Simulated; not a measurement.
# MgSe (P1): convergence with smearing width

Aim: find how far smearing width must go before the results for MgSe settle, at PBE. This setting moves, with any that are tied to it; all else stays.

All numbers are computed with an electronic-structure code; they aren't measurements. Logs are shortened: lines on timing, memory, paths and dates and some standing lists are left out, and cuts for length are marked.

## (1) The cell of the first run

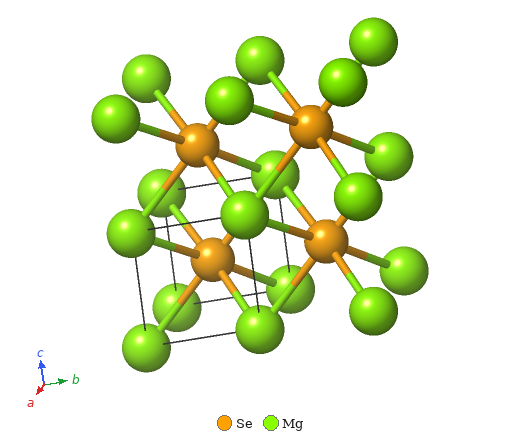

The structure, seen slightly off an axis (selenium orange, magnesium green).

The cell isn't the ideal one: atoms moved at random, drawn with an rms of 0.05 Å.

## (2) With smearing width 0.3 eV

input.yaml reads:

```yaml
crystal:
  lattice:
    - [0.0, 2.7255, 2.7255]
    - [2.7255, 0.0, 2.7255]
    - [2.7255, 2.7255, 0.0]
  atoms:
    - { symbol: Se, position: [0.486907, 0.504546, 0.497568] }
    - { symbol: Mg, position: [0.003217, -0.009171, -0.008489] }
hamiltonian:
  xc: pbe
  pseudopotentials: { kind: paw }
kpoints:
  mp_grid: { grid: [6, 6, 6] }
scf:
  occupations: { method: gaussian, width: 0.3 }
output:
  forces: true
  stress: true
  eigenvalues: true
```

Potentials or basis: built-in PAW.

Command:

```console
dft run input.yaml --threads 2 --pin off --max-ram 5632MiB --backend cpu --events-out ev --progress --plain --runs-dir out
```

Wall time 2.7 s (2 threads of Arm Neoverse V2, shared host); peak memory 0.36 GiB.

What came out:

```yaml
Free_energy: -7395.3459 eV
Pressure: 2.2 GPa
Largest_force: 0.152 eV/Å
Band_gap_on_the_k_mesh: 1.82 eV, indirect (least direct gap 2.61 eV)
```

## (3) With smearing width 0.2 eV

Edit input.yaml of step 2 so:

```diff
@@ -14,3 +14,3 @@
 scf:
-  occupations: { method: gaussian, width: 0.3 }
+  occupations: { method: gaussian, width: 0.2 }
 output:
```

Potentials or basis: built-in PAW.

Command:

```console
dft run input.yaml --threads 2 --pin off --max-ram 5632MiB --backend cpu --events-out ev --progress --plain --runs-dir out
```

Run time: 2.8 s. Hardware: 2 threads of Arm Neoverse V2, shared host; peak memory 0.36 GiB.

What came out:

```
Free energy            : -7395.3459 eV
Pressure               : 2.2 GPa
Largest force          : 0.152 eV/Å
Band gap on the k mesh : 1.82 eV, indirect (least direct gap 2.61 eV)
```

## (4) With smearing width 0.15 eV

Edit input.yaml of step 3 so:

```diff
@@ -14,3 +14,3 @@
 scf:
-  occupations: { method: gaussian, width: 0.2 }
+  occupations: { method: gaussian, width: 0.15 }
 output:
```

Command:

```console
dft run input.yaml --threads 2 --pin off --max-ram 5632MiB --backend cpu --events-out ev --progress --plain --runs-dir out
```

It took 2.9 s on 2 threads of Arm Neoverse V2, shared host; peak memory 0.36 GiB.

Results:

* Free energy: -7395.3459 eV
* Pressure: 2.2 GPa
* Largest force: 0.152 eV/Å
* Band gap on the k mesh: 1.82 eV, indirect (least direct gap 2.61 eV)

## (5) With smearing width 0.1 eV

Edit input.yaml of step 4 so:

```diff
@@ -14,3 +14,3 @@
 scf:
-  occupations: { method: gaussian, width: 0.15 }
+  occupations: { method: gaussian, width: 0.1 }
 output:
```

Command:

```console
dft run input.yaml --threads 2 --pin off --max-ram 5632MiB --backend cpu --events-out ev --progress --plain --runs-dir out
```

Wall time 2.8 s (2 threads of Arm Neoverse V2, shared host); peak memory 0.36 GiB.

Results:

```yaml
Free_energy: -7395.3459 eV
Pressure: 2.2 GPa
Largest_force: 0.152 eV/Å
Band_gap_on_the_k_mesh: 1.82 eV, indirect (least direct gap 2.61 eV)
```

## (6) With smearing width 0.05 eV

Edit input.yaml of step 5 so:

```diff
@@ -14,3 +14,3 @@
 scf:
-  occupations: { method: gaussian, width: 0.1 }
+  occupations: { method: gaussian, width: 0.05 }
 output:
```

Potentials or basis: built-in PAW.

Command:

```console
dft run input.yaml --threads 2 --pin off --max-ram 5632MiB --backend cpu --events-out ev --progress --plain --runs-dir out
```

It took 2.8 s on 2 threads of Arm Neoverse V2, shared host; peak memory 0.36 GiB.

The run converged. Its results:

- Free energy: -7395.3459 eV
- Pressure: 2.2 GPa
- Largest force: 0.152 eV/Å
- Band gap on the k mesh: 1.82 eV, indirect (least direct gap 2.61 eV)

## (7) With smearing width 0.025 eV

Edit input.yaml of step 6 so:

```diff
@@ -14,3 +14,3 @@
 scf:
-  occupations: { method: gaussian, width: 0.05 }
+  occupations: { method: gaussian, width: 0.025 }
 output:
```

Command:

```console
dft run input.yaml --threads 2 --pin off --max-ram 5632MiB --backend cpu --events-out ev --progress --plain --runs-dir out
```

Run time: 2.7 s. Hardware: 2 threads of Arm Neoverse V2, shared host; peak memory 0.36 GiB.

It converged, with:

```yaml
Free_energy: -7395.3459 eV
Pressure: 2.2 GPa
Largest_force: 0.152 eV/Å
Band_gap_on_the_k_mesh: 1.82 eV, indirect (least direct gap 2.61 eV)
```

## (8) With smearing width 0.01 eV

Edit input.yaml of step 7 so:

```diff
@@ -14,3 +14,3 @@
 scf:
-  occupations: { method: gaussian, width: 0.025 }
+  occupations: { method: gaussian, width: 0.01 }
 output:
```

Command:

```console
dft run input.yaml --threads 2 --pin off --max-ram 5632MiB --backend cpu --events-out ev --progress --plain --runs-dir out
```

Run time: 2.8 s. Hardware: 2 threads of Arm Neoverse V2, shared host; peak memory 0.36 GiB.

Results (log left out):

* Free energy: -7395.3459 eV
* Pressure: 2.2 GPa
* Largest force: 0.152 eV/Å
* Band gap on the k mesh: 1.82 eV, indirect (least direct gap 2.61 eV)

## (9) With smearing width 0.005 eV

Edit input.yaml of step 8 so:

```diff
@@ -14,3 +14,3 @@
 scf:
-  occupations: { method: gaussian, width: 0.01 }
+  occupations: { method: gaussian, width: 0.005 }
 output:
```

Potentials or basis: built-in PAW.

Command:

```console
dft run input.yaml --threads 2 --pin off --max-ram 5632MiB --backend cpu --events-out ev --progress --plain --runs-dir out
```

Log:

```text
Warning: RAYON_NUM_THREADS=2 ignored (pool sized by the plan → 2); use --threads N
Engine: dft, aarch64-unknown-linux-gnu
Pseudopotentials: kind: paw
Pseudopotential: Se, paw, valence charge 16, recommended cutoff 420 eV (normal), Se.paw
Pseudopotential: Mg, paw, valence charge 10, recommended cutoff 420 eV (normal), Mg.paw
Functional definition: PBE
  parameter kappa = 0.804
  parameter beta = 0.06672455060314922
  exchange = pbe_x(kappa = kappa, mu = beta*pi^2/3)
  correlation = pbe_c(beta = beta)
Crystal: 2 atoms, lattice volume = 40.492 Å³
Basis set: ecut = 420 eV, 749 PW (Γ), exchange–correlation on 54×54×54 points (8 copies of the dense FFT grid, shifted against one another)
Bands: 17, of which v1, the nominal top of the filled ones, is band 13 counted from 1 (12 counted from 0)
Symmetry: 1 space group operations
Space group: P1 (ITA 1), of the structure as read, at distance tolerance 3.4e-5 Å
k-points: 112 of 216 (time reversal used)
Non-local potential: Se, projectors of the file, l = 0: 2, l = 1: 2, l = 2: 3, l = 3: 1
Non-local potential: Mg, projectors of the file, l = 0: 3, l = 1: 2, l = 2: 1
PAW form: soft (Blöchl's): semilocal exchange-correlation on the pseudo side does not see the compensation charge
PAW one-centre angular grid: Se, 590 points (default); XC on 64 Gauss nodes
PAW one-centre angular grid: Mg, 110 points (default); XC on 64 Gauss nodes
Initial density: superposition of atomic densities (neutral atoms: chi_scale 0, normalization atom), corrected by the library's trained network
Initial wavefunctions: pseudopotential atomic-orbital guess
Functional: x = pbe(κ = 0.804, μ = 0.2195149727645171), c = pbe(β = 0.06672455060314922)
SCF iter   1: F=—  HF=-7395.346119 eV  |F-HF|=—  |Δ(HF+E_count)|=         —  Δρ=5.92e-4  dr2=1.26e-4  ethr=1.77e-3  ⟨swp⟩=6.0  Hψ=9229  notcnv=0
preconditioner: auto → none  [insulator: Δε(μ)=1.808 eV  Ē_g=11.272 eV  σ=0.005 eV  W_gap=1.00  n_scr=14 (ndim 8)  ℏωp=16.5 eV  f_vac=0.000  D(μ)=0.00/eV (n_scr^D=0)  ε∞_Penn≈3.1]
SCF iter   2: F=—  HF=-7395.345952 eV  |F-HF|=—  |Δ(HF+E_count)|=   1.66e-4  Δρ=5.15e-4  dr2=1.69e-4  ethr=4.83e-7  ⟨swp⟩=3.0  Hψ=5176  notcnv=0
SCF iter   3: F=—  HF=-7395.345914 eV  |F-HF|=—  |Δ(HF+E_count)|=   3.82e-5  Δρ=1.83e-4  dr2=9.81e-6  ethr=4.83e-7  ⟨swp⟩=2.0  Hψ=2792  notcnv=0
SCF iter   4: F=—  HF=-7395.345921 eV  |F-HF|=—  |Δ(HF+E_count)|=   7.45e-6  Δρ=1.06e-4  dr2=5.35e-6  ethr=3.77e-8  ⟨swp⟩=2.0  Hψ=2779  notcnv=0
SCF iter   5: F=—  HF=-7395.345920 eV  |F-HF|=—  |Δ(HF+E_count)|=   1.22e-6  Δρ=4.61e-5  dr2=1.10e-6  ethr=2.06e-8  ⟨swp⟩=1.8  Hψ=2059  notcnv=0
SCF iter   6: F=—  HF=-7395.345920 eV  |F-HF|=—  |Δ(HF+E_count)|=   3.62e-7  Δρ=1.78e-5  dr2=1.94e-7  ethr=4.24e-9  ⟨swp⟩=2.2  Hψ=2420  notcnv=0
SCF iter   7: F=-7395.345920 eV  HF=-7395.345920 eV  |F-HF|=1.03e-8  |Δ(HF+E_count)|=   8.25e-8  Δρ=4.17e-6  dr2=1.11e-8  ethr=3.85e-10  ⟨swp⟩=4.6  Hψ=6960  notcnv=0
SCF 1 converged in 7 iterations: F = -7395.345920 eV  dr2 = 1.11e-8
SCF converged after 7 iterations
Free energy (F): -7395.345920 eV
Harris-Foulkes:  -7395.345920 eV  (|F-HF|=1.03e-8)
Internal energy: -7395.345920 eV  (E = F + TS)
E sigma→0 (E₀):  -7395.345920 eV
Fermi energy:    8.680395 eV
--- Per-component energies (eV) ---
  E_band       = -700.477975
  E_kinetic    = 197.140048
  E_local      = -3823.637733  (includes V_loc(G=0)·N_el)
  E_nonlocal   = -501.540921
  E_hartree    = 1686.981393
  E_xc         = -134.875201
  E_vxc        = -137.847908  (∫ρ·V_xc dr)
  E_paw        = -2203.400253  (= ΣΔE_a)
  E_vpaw       = 191.450953  (= ΣTr[D̂ρ^β])
  E_aug_tail   = -0.000604  (compensation charges beyond the density's cutoff)
  E_ewald      = -2616.012648
  E_smearing   = -0.000000  (= −TS)
  E_closure    = -0.000000  (closes the sum)
  Σ components = -7395.345920   (vs F -7395.345920, Δ=0.00e0)
--- Forces (eV/Å), atoms counted from 1 ---
  atom   1  Se    -0.13494130     0.06871408     0.01726921
  atom   2  Mg     0.13493976    -0.06871293    -0.01726880
  max |Σ_I F_I| component: 1.54e-6 eV/Å
--- Stress (GPa, compression-positive) ---
        2.325159       0.017646       0.004442
        0.017646       2.113323      -0.002273
        0.004442      -0.002273       2.040676
  P = ⅓ Tr σ = 2.1597 GPa (21.597 kbar)
--- Band table (eV; the first three rows and the last of 112) ---
  k-point 0: bands = ["-67.5778", "-38.4275", "-38.4274", "-38.4212", "-38.4212", "-38.4211", "-34.3306", "-34.3303", "-34.3301", "-5.1780", "7.7624", "7.7680", "7.7691", "10.3745", "15.1881", "15.1891", "15.1933"]
  k-point 1: bands = ["-67.5778", "-38.4275", "-38.4275", "-38.4212", "-38.4211", "-38.4211", "-34.3311", "-34.3306", "-34.3303", "-4.9455", "5.9409", "7.5972", "7.6007", "11.6698", "14.9058", "15.3734", "15.3785"]
  k-point 2: bands = ["-67.5777", "-38.4276", "-38.4276", "-38.4211", "-38.4209", "-38.4209", "-34.3329", "-34.3307", "-34.3303", "-4.3943", "3.7547", "7.3085", "7.3121", "11.7889", "14.3376", "14.3409", "16.3630"]
  k-point 111: bands = ["-67.5777", "-38.4277", "-38.4276", "-38.4211", "-38.4208", "-38.4208", "-34.3337", "-34.3307", "-34.3304", "-4.0529", "2.8234", "7.1835", "7.1852", "11.6019", "13.8889", "13.8918", "16.4056"]
```

Run time: 2.8 s. Hardware: 2 threads of Arm Neoverse V2, shared host; peak memory 0.36 GiB.

Results:

```
Free energy            : -7395.3459 eV
Pressure               : 2.2 GPa
Largest force          : 0.152 eV/Å
Band gap on the k mesh : 1.82 eV, indirect (least direct gap 2.61 eV)
```

## (10) Summary

```tsv
smearing width	energy less the tightest run, at zero smearing (meV/atom)	SCF cycles	CPU time (s)	peak memory (GiB)
0.3 eV	0.00	7	5.3	0.36
0.2 eV	0.00	7	5.4	0.36
0.15 eV	0.00	7	5.7	0.36
0.1 eV	0.00	7	5.4	0.36
0.05 eV	0.00	7	5.4	0.36
0.025 eV	0.00	7	5.3	0.36
0.01 eV	0.00	7	5.5	0.36
0.005 eV	0.00	7	5.5	0.36
```

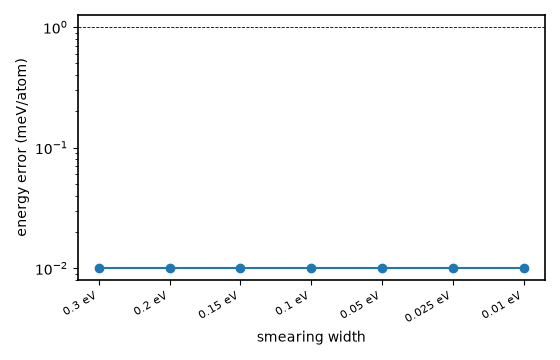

Size of the energy error against the tightest run, which is left out; errors under 0.01 meV/atom are drawn at 0.01, and the dashed line marks 1 meV/atom.

Against the tightest run, the energy stays within 1 meV/atom from 0.3 eV on. The tightest run that finished is the yardstick and may itself not be fully converged.
